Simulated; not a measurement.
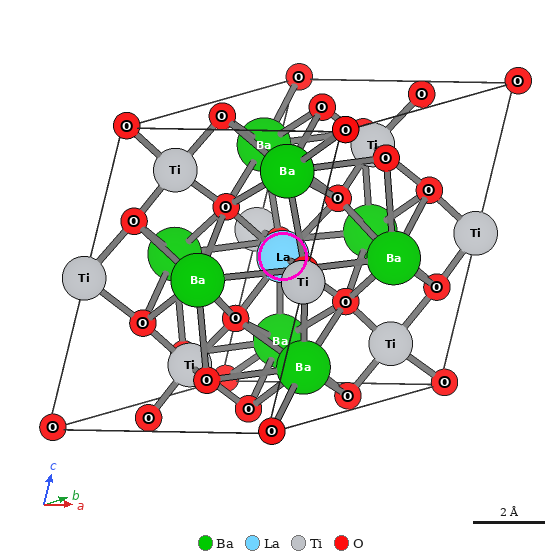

The figure gives a ball-and-stick picture of the atoms, viewed from a general direction. Thin lines show the supercell, with boundary atoms drawn in all their periodic places. The host is BaTiO3, in a cell of 30 sites, and the cell is neutral. A ring marks the defect's site.

> What defect is present?

Lanthanum on a titanium site (a substitutional impurity). It is bonded to six O in a distorted octahedral arrangement at about 2.2 to 2.3 Å.

The atoms were relaxed in the host's cell with the program, DFT PBEsol, scalar-relativistic, plane waves, PAW.

The PBEsol relaxation behind this (30 atoms in its input) took 2.6 min on 8 threads of Arm Neoverse V1, with a peak memory of 1.9 GiB. The machine was shared with other jobs. The program was a development build.
